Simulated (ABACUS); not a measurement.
# ScGe (Cmcm) in ABACUS: equation of state, part 2 of 2

ABACUS 3.10.1. The steps go on from the part before.

**6. Equation of state, PBE, 19.50 Å³/atom (volume scaled by 1.02)**

INPUT reads:

```
INPUT_PARAMETERS
suffix              ScGe
calculation         scf
basis_type          pw
pseudo_dir          ./
symmetry            1
dft_functional      pbe
ecutwfc             79
pseudo_rcut         10
nspin               1
nbands              30
ks_solver           dav
smearing_method     fd
smearing_sigma      0.00367493
scf_thr             1e-08
scf_nmax            100
mixing_type         broyden
mixing_beta         0.7
cal_force           1
cal_stress          1
kpar                4
```

STRU reads:

```
ATOMIC_SPECIES
Ge 72.6300 Ge.upf
Sc 44.9559 Sc.upf

LATTICE_CONSTANT
1.8897261246

LATTICE_VECTORS
2.0181229292 -5.0842867313 0.0000000000
2.0181229292 5.0842867313 0.0000000000
0.0000000000 0.0000000000 3.7999548367

ATOMIC_POSITIONS
Direct

Ge
0.0
2
0.4104928300 0.5895071700 0.7500000000 1 1 1
0.5895071700 0.4104928300 0.2500000000 1 1 1

Sc
0.0
2
0.1369907300 0.8630092700 0.7500000000 1 1 1
0.8630092700 0.1369907300 0.2500000000 1 1 1
```

KPT reads:

```
K_POINTS
0
Gamma
7 7 7 0 0 0
```

Potentials or basis: PseudoDojo NC SR 0.4.1 PBE standard, plane waves.

Command:

```bash
> OMP_NUM_THREADS=1 mpirun -np 4 abacus > log
```

running log:

```text
ABACUS v3.10.1

               Atomic-orbital Based Ab-initio Computation at UStc

 ------------------------------------------------------------------------------------

 READING GENERAL INFORMATION
                           global_out_dir = OUT.ScGe/
                           global_in_card = INPUT
                               pseudo_dir = ./
                              orbital_dir =
                                    DSIZE = 4
                                    GSIZE = 1

 READING UNITCELL INFORMATION
                                    ntype = 2
                  lattice constant (Bohr) = 1.88973
              lattice constant (Angstrom) = 1

 READING ATOM TYPE 1
                               atom label = Ge
                      L=0, number of zeta = 1
[... 378 lines left out ...]
       4       -16.2062     0.00583090
       5       -16.1831     0.00583090
       6       -16.1824     0.00583090
[... 182 lines left out ...]
      29        13.7383    6.22642e-18
      30        14.0483    1.26188e-20

[... levels at 10 further k points ...]

------------------------------------------------------------------------------------------
 TOTAL-FORCE (eV/Angstrom)
------------------------------------------------------------------------------------------
                       Ge1         0.0000000000         0.0839189244         0.0000000000
                       Ge2         0.0000000000        -0.0839189244         0.0000000000
                       Sc1         0.0000000000         0.0455687571         0.0000000000
                       Sc2         0.0000000000        -0.0455687571         0.0000000000
------------------------------------------------------------------------------------------

----------------------------------------------------------------
 TOTAL-STRESS (KBAR)
----------------------------------------------------------------
        -9.1779152289         0.0000000000         0.0000000000
         0.0000000000        -8.8736047846         0.0000000000
         0.0000000000         0.0000000000        -5.3306092885
----------------------------------------------------------------
 TOTAL-PRESSURE: -7.794043 KBAR

 --------------------------------------------
 !FINAL_ETOT_IS -7498.2032576411638729 eV
 --------------------------------------------
```

stdout:

```text
ABACUS v3.10.1

               Atomic-orbital Based Ab-initio Computation at UStc

%%%%%%%%%%%%%%%%%%%%%%%%%%%%%%%%%%%%%%%%%%%%%%%%%%%%%%%%%%%%%%%%%%%%%%%%%%%%%%%%%%%%%%%%%%%%%%%%%%%%%%%%%
 Warning: the number of valence electrons in pseudopotential > 4 for Ge: [Ar] 3d10 4s2 4p2
[... 34 lines left out ...]
 TOTAL-STRESS (KBAR)
----------------------------------------------------------------
        -9.1779152289         0.0000000000         0.0000000000
         0.0000000000        -8.8736047846         0.0000000000
         0.0000000000         0.0000000000        -5.3306092885
----------------------------------------------------------------
 TOTAL-PRESSURE: -7.794043 KBAR
```

Run time: 41 s. Hardware: 4 MPI ranks of AMD EPYC 9R45 (Zen 5), shared host; peak memory 0.76 GiB.

What came out:

| Quantity | Value |
| --- | --- |
| Free energy | -7498.2033 eV |
| Pressure | -0.8 GPa |
| Largest force | 0.084 eV/Å |
| Band gap on the k mesh | none (metal or under the smearing width) |

Caveat: there are fewer bands than atomic start orbitals, so a level may be missed at k points of high symmetry.

**7. Equation of state, PBE, 19.88 Å³/atom (volume scaled by 1.04)**

INPUT is that of step 6.

Changes to STRU since step 6:

```diff
@@ -8,5 +8,5 @@
 LATTICE_VECTORS
-2.0181229292 -5.0842867313 0.0000000000
-2.0181229292 5.0842867313 0.0000000000
-0.0000000000 0.0000000000 3.7999548367
+2.0312279908 -5.1173025053 0.0000000000
+2.0312279908 5.1173025053 0.0000000000
+0.0000000000 0.0000000000 3.8246305595
```

KPT is that of step 6.

Command:

```bash
> OMP_NUM_THREADS=1 mpirun -np 4 abacus > log
```

Wall time 40 s (4 MPI ranks of AMD EPYC 9R45 (Zen 5), shared host); peak memory 0.76 GiB.

It converged, with:

```yaml
Free_energy: -7498.1883 eV
Pressure: -2.4 GPa
Largest_force: 0.082 eV/Å
Band_gap_on_the_k_mesh: none (metal or under the smearing width)
```

Caveat: there are fewer bands than atomic start orbitals, so a level may be missed at k points of high symmetry.

**8. Equation of state, PBE, 20.26 Å³/atom (volume scaled by 1.06)**

INPUT is that of step 7.

Changes to STRU since step 7:

```diff
@@ -8,5 +8,5 @@
 LATTICE_VECTORS
-2.0312279908 -5.1173025053 0.0000000000
-2.0312279908 5.1173025053 0.0000000000
-0.0000000000 0.0000000000 3.8246305595
+2.0441660975 -5.1498976676 0.0000000000
+2.0441660975 5.1498976676 0.0000000000
+0.0000000000 0.0000000000 3.8489919205
```

KPT is that of step 7.

Command:

```bash
> OMP_NUM_THREADS=1 mpirun -np 4 abacus > log
```

It took 39 s on 4 MPI ranks of AMD EPYC 9R45 (Zen 5), shared host; peak memory 0.8 GiB.

It converged, with:

```
Free energy            : -7498.1587 eV
Pressure               : -3.9 GPa
Largest force          : 0.081 eV/Å
Band gap on the k mesh : none (metal or under the smearing width)
```

Caveat: there are fewer bands than atomic start orbitals, so a level may be missed at k points of high symmetry.

**9. Equation of state, PBE**

Potentials or basis: PseudoDojo NC SR 0.4.1 PBE standard, plane waves.

This step only gathers the single runs of the series.

What came out:

```
Equilibrium volume                        : 19.33 Å³/atom
Bulk modulus at fixed shape and positions : 90 GPa
Pressure derivative of the bulk modulus   : 4.2
```

Energy against volume, from the lowest point:
```tsv
volume (Å³/atom)	energy (meV/atom)
17.966	30.36
18.348	14.98
18.731	5.15
19.113	0.32
19.495	0.00
19.877	3.74
20.260	11.15
```

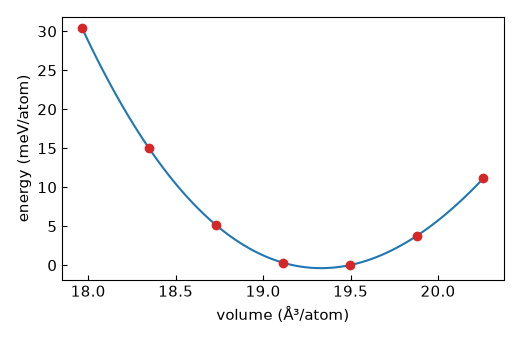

Energy against volume with the fitted curve.

Caveat: the cell was scaled at fixed shape and fractional positions, which overstates the stiffness of a crystal with free parameters, most of all of layers and chains.
